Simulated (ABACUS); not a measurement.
**Energy of Sb along an even scaling of the cell**

System: Sb (Pm-3m, 1 atom in the cell).
Method: Kohn-Sham DFT of a periodic cell, PBE, PseudoDojo NC SR 0.4.1 PBE standard, no spin polarisation (ABACUS 3.10.1).

The 7 runs differ only in the geometry, by an even scaling of the cell at fixed fractional positions. The structure derives from an entry of the Crystallography Open Database.

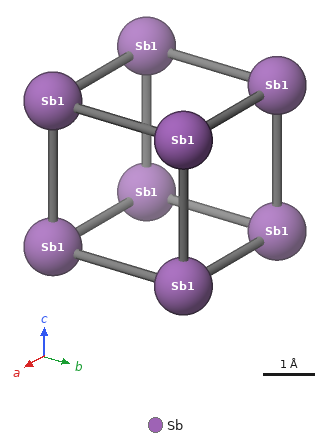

Figure 1. The structure of run 4 (ball-and-stick view of the cell of the calculation, seen at an oblique angle; atoms are numbered from 1 in the order of the input).

### Input of run 4
```
INPUT_PARAMETERS
suffix              Sb
calculation         scf
basis_type          lcao
pseudo_dir          ./
orbital_dir         ./
symmetry            1
dft_functional      pbe
ecutwfc             100
pseudo_rcut         10
nspin               1
nbands              12
ks_solver           genelpa
smearing_method     fd
smearing_sigma      0.00367493
scf_thr             1e-07
scf_nmax            100
mixing_type         broyden
mixing_beta         0.7
cal_force           1
cal_stress          1
out_mul             1
out_chg             1
out_pot             2
out_elf             1
```

### File STRU of run 4
```
ATOMIC_SPECIES
Sb 121.7600 Sb.upf

NUMERICAL_ORBITAL
Sb_confined-atom_8au_2s2p2d.orb

LATTICE_CONSTANT
1.8897261246

LATTICE_VECTORS
3.1600000000 0.0000000000 0.0000000000
0.0000000000 3.1600000000 0.0000000000
0.0000000000 0.0000000000 3.1600000000

ATOMIC_POSITIONS
Direct

Sb
0.0
1
0.0000000000 0.0000000000 0.0000000000 1 1 1
```

### File KPT of run 4
```
K_POINTS
0
Gamma
8 8 8 0 0 0
```

Command:
```bash
OMP_NUM_THREADS=1 mpirun -np 4 abacus > log
```

Run 2 differs from it as follows:
```diff
-out_chg             1
-out_pot             2
-out_elf             1
-3.1600000000 0.0000000000 0.0000000000
-0.0000000000 3.1600000000 0.0000000000
-0.0000000000 0.0000000000 3.1600000000
+3.1172920620 0.0000000000 0.0000000000
+0.0000000000 3.1172920620 0.0000000000
+0.0000000000 0.0000000000 3.1172920620
```

### Results, with one run withheld

| run | volume per atom (Å³) | free energy per atom, from the lowest run given (meV) | pressure (GPa) |
| --- | --- | --- | --- |
| 1 | 29.661 | 5.37 | 1.98 |
| 2 | 30.292 | ? | ? |
| 3 | 30.923 | 0.00 | −0.47 |
| 4 | 31.554 | 3.85 | −1.50 |
| 5 | 32.186 | 11.49 | −2.40 |
| 6 | 32.817 | 22.56 | −3.19 |
| 7 | 33.448 | 36.66 | −3.90 |

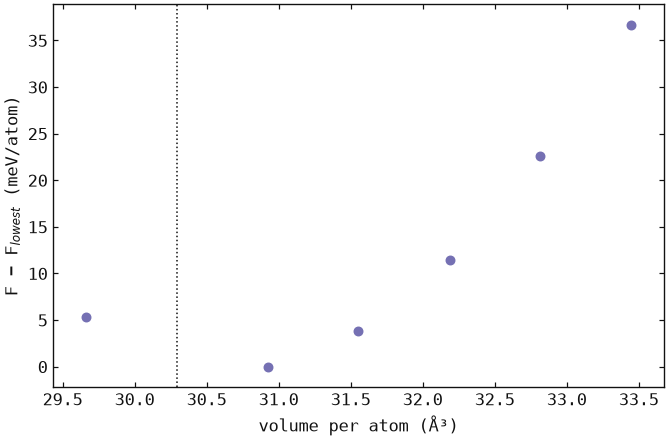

Figure 2. Free energy per atom of the runs given; the dotted line marks run 2.

Fit the runs given and predict run 2.

A cubic polynomial in V^(−2/3) (the Birch–Murnaghan form), fitted to the 6 runs given, misses them by at most 0.01 meV per atom. With x = V^(−2/3) − 0.09979 Å⁻², it reads F = 5.5363 − 5143.8 x + 1.1139e+06 x² + 7.006e+05 x³ (meV per atom). At run 2 it gives 0.35 meV per atom, and the run itself gives 0.20. The slope of the fit gives a pressure −dF/dV of 0.66 GPa there, and the run prints 0.68 GPa. The fit has its minimum at 30.655 Å³ per atom, where V d²F/dV² gives 54.2 GPa: the bulk modulus at this level, since symmetry fixes the shape and the positions.

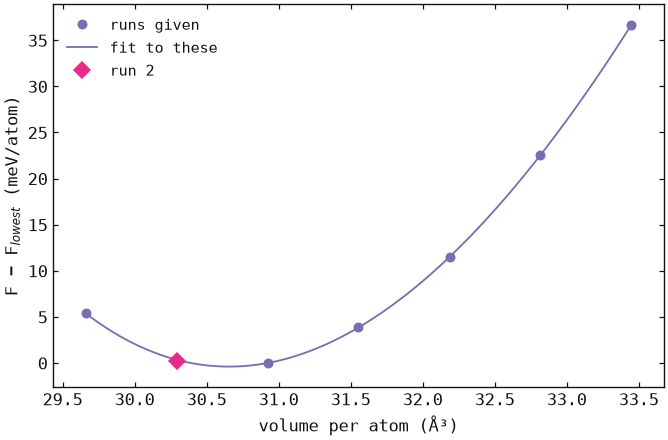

Figure 3. The fit and the withheld run.

### Some lines of the output (run 2)
```
[...]
                          Volume (Bohr^3) = 204.423
                             Volume (A^3) = 30.2923
 E_Fermi        0.7483921731         10.1823978930
 E_Fermi        0.7475435841         10.1708522472
 E_Fermi        0.7479108527         10.1758491926
 E_Fermi        0.7481305574         10.1788384287
 E_Fermi        0.7481887765         10.1796305402
 E_Fermi        0.7481910508         10.1796614834
 E_KS(sigma->0) -181.8967384467      -2474.8320904912
 E_Fermi        0.7481905650         10.1796548740
 final etot is -2474.8357432 eV
 EFERMI = 10.179654874 eV
 TOTAL-PRESSURE: 6.773407 KBAR
 !FINAL_ETOT_IS -2474.8357431862891644 eV
```

Notes: Points of doubt noted for this run: home made orbitals.

Wall times: PBE equation of state (6 runs), 1.3 to 1.5 s each; PBE single point, 1.5 s. They ran on 4 MPI ranks of Intel Xeon Platinum 8581C (Emerald Rapids). This isn't a like-for-like benchmark. The hosts were shared with other jobs, which can slow a run.
